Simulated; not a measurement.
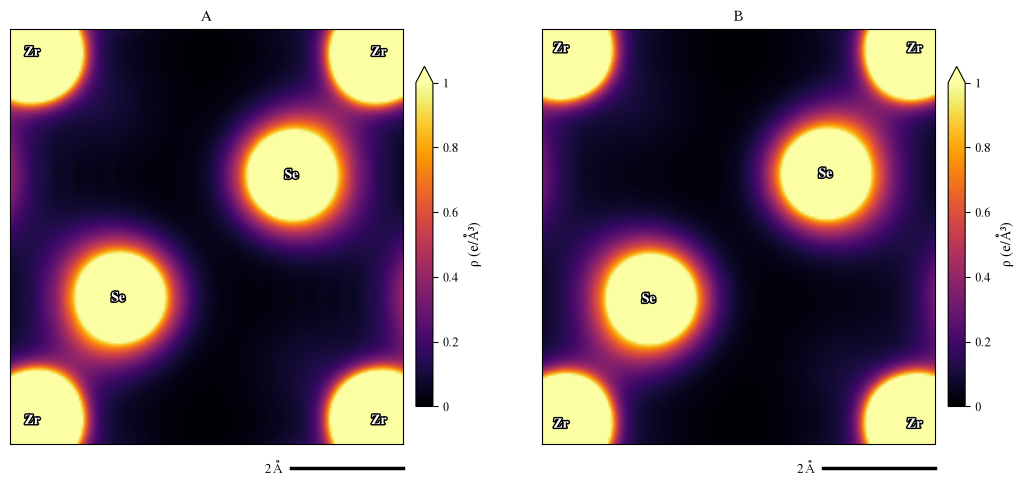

ZrSe₂. The valence charge density (pseudo) of two cells that differ in size, on the (110) plane of each (indices in the axes of the calculation cell), at one length scale and on one colour scale: B has 27.3 Å³ an atom and A 25.8.

Method: Kohn-Sham DFT of a periodic cell, PBEsol, spin-orbit coupling, built-in PAW.

In a PAW calculation such maps are meaningful between the atoms, not at the nuclei.

> What does the compression do to the bonding and the properties?

From the larger cell to the smaller, the shortest Zr–Se contact goes from 2.74 to 2.68 Å, and the density at its midpoint from 0.37 to 0.39 e/Å³; the pressure goes from −5 to −1.2 GPa.

Cost: of two timed runs behind this (PBEsol single point with spin-orbit coupling), the shorter needed 27 s of wall time and the longer 28 s, on 2 threads of Arm Neoverse V1. Shared hosts; development build.
